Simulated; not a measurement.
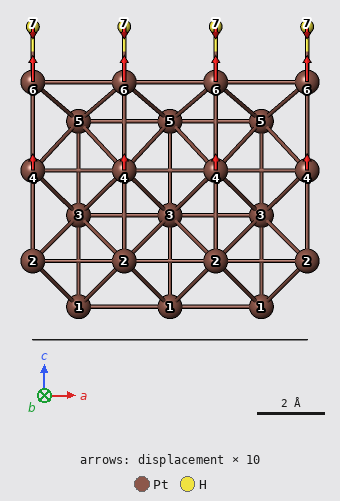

A constrained relaxation of a slab of composition HPt6. The starting structure is drawn; red arrows show the displacements, magnified 10 times.

The picture is a ball-and-stick view of the 3 × 2 repeat of the cell, outlined in the plane, without the vacuum, seen along the b axis.

3 atoms are held fixed.

All numbers below come from DFT PBEsol, scalar-relativistic, plane waves, PAW; settings changed.

Input
```yaml
crystal:
  lattice:
    - [2.7704872841, 0.0, 0.0]
    - [0.0, 3.9180606916, 0.0]
    - [0.0, 0.0, 25.9262182103]
  atoms:
    - { symbol: Pt, position: [0.5, 0.5, 0.3278534467] }
    - { symbol: Pt, position: [0.0, 0.0, 0.3812836705] }
    - { symbol: Pt, position: [0.5, 0.5, 0.4347138944] }
    - { symbol: Pt, position: [0.0, 0.0, 0.4870824476] }
    - { symbol: Pt, position: [0.5, 0.5, 0.5445585036] }
    - { symbol: Pt, position: [0.0, 0.0, 0.5903142668] }
    - { symbol: H, position: [0.0, 0.0, 0.6551135362] }
basis:
  ecutwfc: 420
kpoints:
  mp_grid: { grid: [10, 7, 1] }
hamiltonian:
  xc: pbesol
scf:
  occupations: { method: gaussian, width: 0.1 }
  lower_state_search: standard
output:
  forces: true
  eigenvalues: true
relax:
  adjacent_minimum: "off"
  f_tol: 0.03
  max_steps: 70
  constraints: [{ sites: [0, 1, 2] }]
efield:
  axis: 3
  dipole_correction: true
  ramp_width: 0.04
```

Launched with:
```bash
dft run input.yaml --threads 2 --pin off --max-ram 5120MiB --backend cpu --events-out ev --progress --plain --runs-dir out
```

**Atoms of which element are displaced furthest, and by how much?**

Platinum: up to 0.083 Å, against 0.039 Å for hydrogen.

**What happened in the run?**

The energy falls by 0.137 eV per cell of the calculation in 3 geometry steps. The largest force component left free by the constraints goes from 2 to 0.0085 eV/Å. The atom that moves furthest is Pt6 (0.083 Å along the normal (+c)). By element the largest moves are Pt 0.083 Å, H 0.039 Å. The cell doesn't change. Among the contacts that change: Pt6–H7 1.680 → 1.557 Å, Pt2–Pt4 2.743 → 2.796 Å, Pt4–Pt6 2.676 → 2.707 Å, Pt3–Pt4 2.757 → 2.783 Å. Cost: 93 s on 2 threads of Arm Neoverse V2, with other jobs on the host, peak memory 0.68 GiB.
